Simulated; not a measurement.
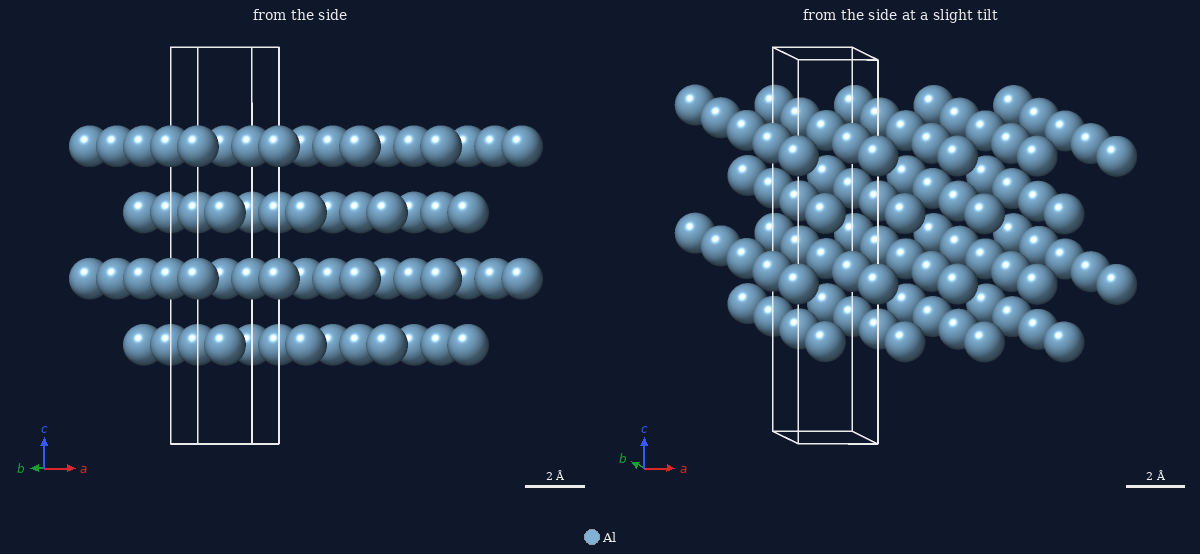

A spheres-only picture of a periodic slab, seen from the side and from the side at a slight tilt. The surface normal points up in side views; the box is the simulation cell. 4×4 cells are drawn in the plane, with atoms at the edges repeated.

The cell holds 4 Al.

**What is the slab's thickness, atom centre to atom centre?**

About 7 Å from the lowest to the highest atom, with about 7 Å of vacuum to the next image.

**What layers make up the slab, from top to bottom?**

Four planes: Al / Al / Al / Al.

Provenance: a structure listed in the Materials Project. The crystal was then opened or pressed together across a cut. It went into a calculation with the program.

Cost: the r2SCAN single point behind this (4 atoms in its input) needed 26 s on 2 threads of Arm Neoverse V2, with a peak memory of 1.1 GiB. The host was shared with other jobs. The program was a development build.
